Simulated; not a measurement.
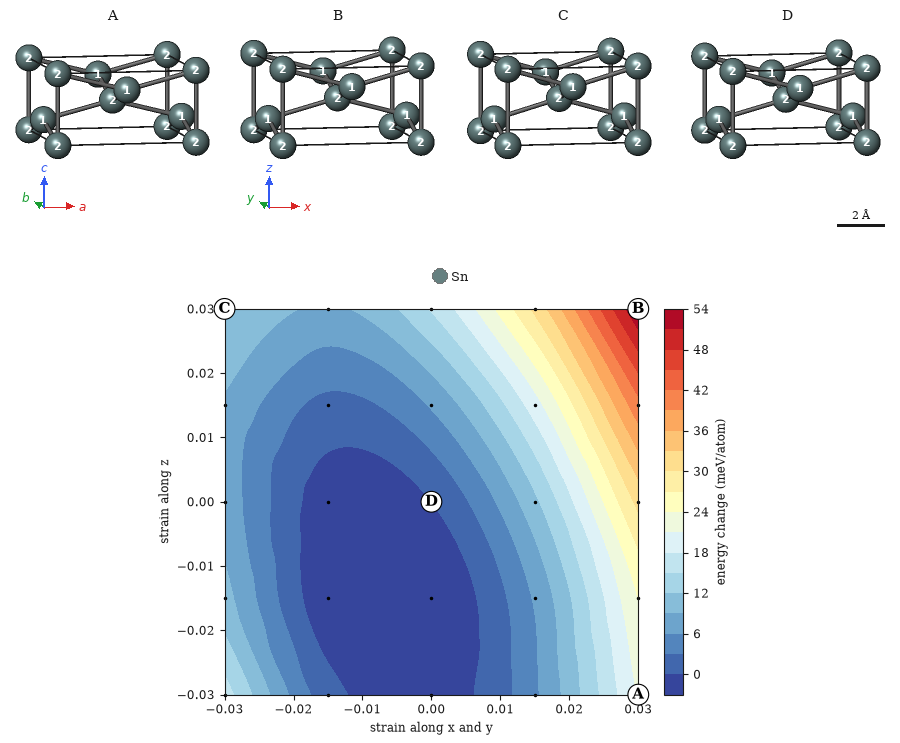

Energy scan for a crystal of Sn (I4_1/amd), in which the cell is strained equally along x and y and separately along z, with the atoms kept at their fractional coordinates. x, y and z are the Cartesian axes of the input. The map is interpolated between the computed points (dots). The lettered frames are marked on it. Style: ball-and-stick. Shown: the conventional cell (2 times the calculation's cell), slightly off an axis. Lengths and directions refer to the drawn axes.

The calculation used DFT PBEsol, scalar-relativistic, plane waves, PAW. Set-up: plane-wave cutoff 420 eV; k-point mesh 16 × 16 × 16; occupations gaussian; smearing width 0.15 eV; no spin polarisation. Energies (free energies at the smearing named) are counted from the cell as listed in its source, which wasn't relaxed.

Q: Where is the lowest point of the map, and what else does it tell?

A: In pairs of (strain along x and y; strain along z): the lowest computed point lies at (0.000, −0.015) (−2.9 meV/atom), the highest at (0.030, 0.030) (53.8 meV/atom). The valley is tilted: raising the in-plane strain is made harder by raising the strain along z. Over the ranges scanned the energy rises more along the first axis, the in-plane strain. The pressure runs from −4.9 GPa at (0.030, 0.030) to 4.1 GPa at (−0.030, −0.030). The frames lie at A (0.030, −0.030): 21.2 meV/atom, B (0.030, 0.030): 53.8 meV/atom, C (−0.030, 0.030): 12.0 meV/atom, D (0.000, 0.000): 0.0 meV/atom.

The computed points:

Rows: strain along x and y; columns: strain along z; values in meV/atom.

|  | −0.030 | −0.015 | 0.000 | 0.015 | 0.030 |
| --- | --- | --- | --- | --- | --- |
| −0.030 | 16.3 | 10.1 | 7.7 | 8.5 | 12.0 |
| −0.015 | 1.3 | −2.2 | −1.6 | 2.2 | 8.5 |
| 0.000 | −1.7 | −2.9 | 0.0 | 6.3 | 15.3 |
| 0.015 | 5.5 | 6.4 | 11.3 | 19.6 | 30.7 |
| 0.030 | 21.2 | 24.1 | 30.9 | 41.0 | 53.8 |

Run times: 25 of the runs behind this (PBEsol single point; inputs of 2 atoms) took 18 to 28 s of wall time each (median 20 s), on one thread of Intel Xeon Platinum 8259CL (Skylake/Cascade Lake) or Intel Xeon Platinum 8488C (Sapphire Rapids). Launch command: `dft run input.yaml --threads 1 --pin off --max-ram 2560MiB --backend cpu --events-out ev --progress --plain --runs-dir out`. The hosts were shared, and the program was a development build.
